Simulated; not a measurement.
The calculation's input:

```
crystal:
  lattice:
    - [-1.9206, 1.9206, 4.2701]
    - [1.9206, -1.9206, 4.2701]
    - [1.9206, 1.9206, -4.2701]
  atoms:
    - { symbol: Ta, position: [0.5, 0.5, 0.0] }
    - { symbol: Al, position: [0.25, 0.75, 0.5] }
    - { symbol: Al, position: [0.75, 0.25, 0.5] }
    - { symbol: Al, position: [0.0, 0.0, 0.0] }
hamiltonian:
  xc: pbesol
  pseudopotentials: { kind: paw }
kpoints:
  mp_grid: { grid: [10, 10, 10] }
  band_path:
    path:
      - [[0.0, 0.0, 0.0], [0.0, 0.0, 0.5], [-0.1011504367, 0.1011504367, 0.5], [-0.3005752183, 0.3005752183, 0.3005752183], [0.0, 0.0, 0.0], [0.5, 0.5, -0.5], [0.3005752183, 0.6994247817, -0.3005752183], [0.0, 0.5, 0.0], [0.25, 0.25, 0.25], [0.5, 0.5, -0.1011504367], [0.5, 0.5, -0.5]]
      - [[0.0, 0.0, 0.5], [0.25, 0.25, 0.25]]
    npoints: 14
scf:
  occupations: { method: fermi_dirac, width: 0.05 }
  n_extra_bands: 10
output:
  forces: true
  stress: true
  eigenvalues: true
  fatbands: true
  write_density: true
  write_potential: true
  elf: true
  volumetric_format: npy
```

Command:

```sh
dft run input.yaml --threads 2 --pin off --max-ram 5632MiB --backend cpu --events-out ev --progress --plain --runs-dir out
```

Below, planes, directions and counts refer to the conventional cell (a = 3.84 Å, b = 3.84 Å, c = 8.54 Å, α = 90.00°, β = 90.00°, γ = 90.00°).

Space group I4/mmm.

Computed with Kohn-Sham DFT of a periodic cell, PBEsol, built-in PAW.

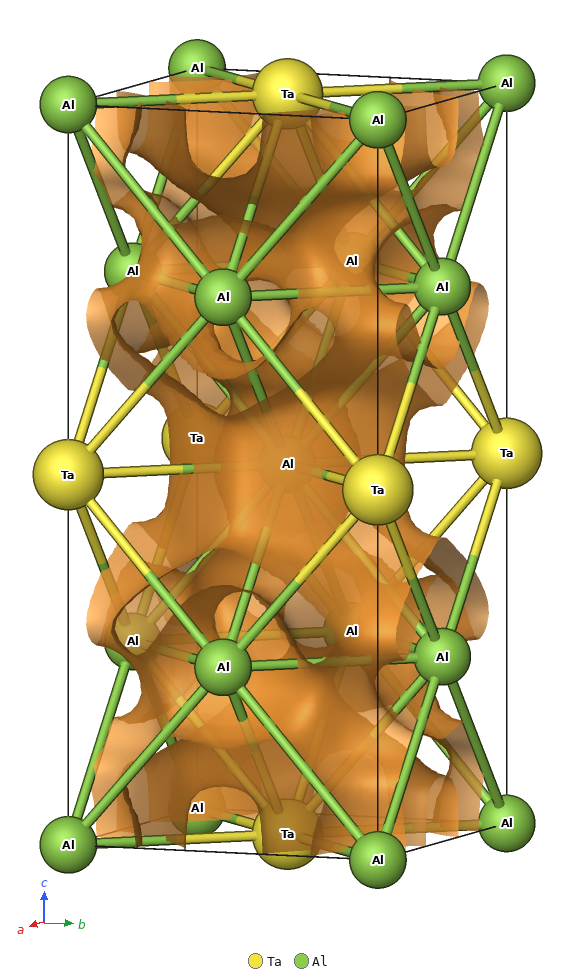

TaAl$_{3}$. Isosurface of the ELF at 0.55 (orange), seen slightly off an axis. Only the valence region is drawn (cores and ρ < 0.01 e/Å³ removed). Sticks mark near contacts.

Describe the localisation domains.

Answer. At this value the surface marks out one network that runs through the whole crystal, counted in one cell of 8 atoms. Any copies at cell faces, edges or corners count once. Along the contacts the grid gives the following. Ta–Al (2.72 Å): the ELF is about 0.40 at the midpoint. Al–Al (2.72 Å): the ELF peaks at about 0.65 between the atoms.

Does the calculation make it a metal, or give it a gap?

Answer. It has no gap at the Fermi level at this level of theory.

Cost: the PBEsol band structure behind this (4 atoms in its input) took 6.9 s of wall time on 2 threads of Intel Xeon Platinum 8259CL (Skylake/Cascade Lake), with a peak memory of 0.51 GiB. The host was shared with other jobs. The program was a development build.
